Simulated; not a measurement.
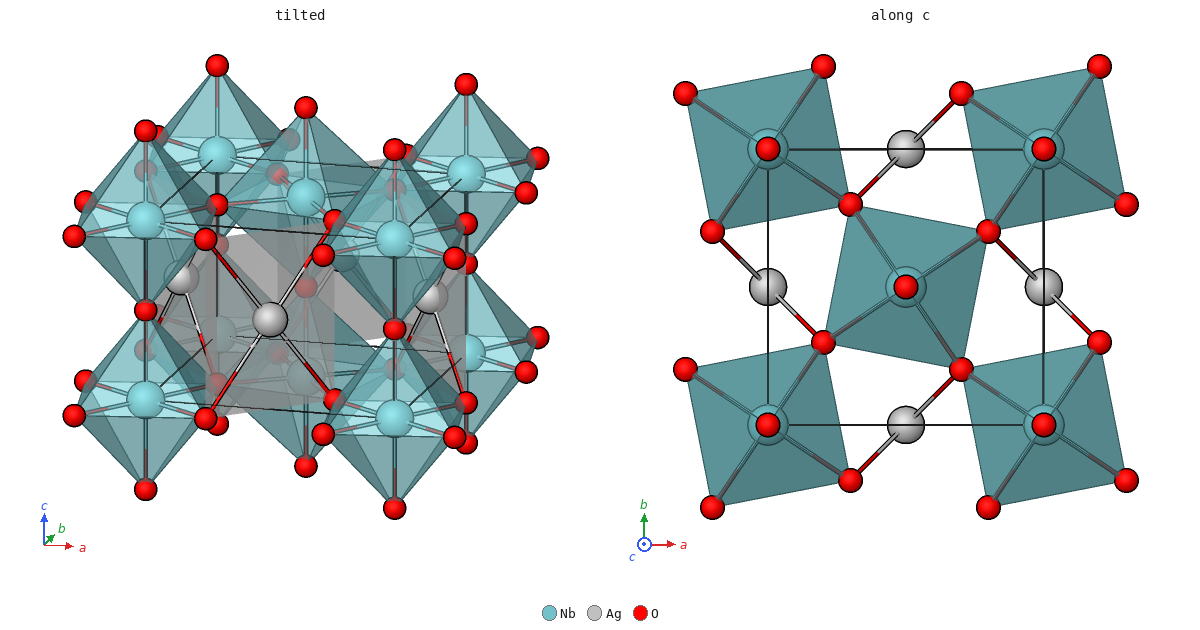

Shown here is a polyhedral view of the crystal, taken slightly off an axis and along the c axis. Lines trace the edges of the conventional unit cell. Some neighbours outside the box are added.

NbAgO3, space group P4/mbm (No. 127), a = 5.54 Å, b = 5.54 Å, c = 3.97 Å, α = 90.00°, β = 90.00°, γ = 90.00°.

All computed values are from DFT, HSE06, plane waves, PAW. Settings: plane waves up to 420 eV, a 4×4×4 sampling of the Brillouin zone, no spin polarisation.

> Does it come out as a metal, or with a gap?

A semiconductor at this level, with a gap of 2.35 eV, direct.

> How far is the cell from zero pressure?

The computed pressure is -1.9 GPa (stretched: it would shrink).

Starting structure: a structure listed in the Materials Project. Earlier steps of the study may have refined or changed the cell and positions. A calculation with the program used it as input.

Timing: the HSE06 single point behind this (10 atoms in its input) took 2 min of wall time on 4 threads of Intel Xeon Platinum 8259CL (Skylake/Cascade Lake), with a peak memory of 3 GiB. The host was shared, and the program was a development build.
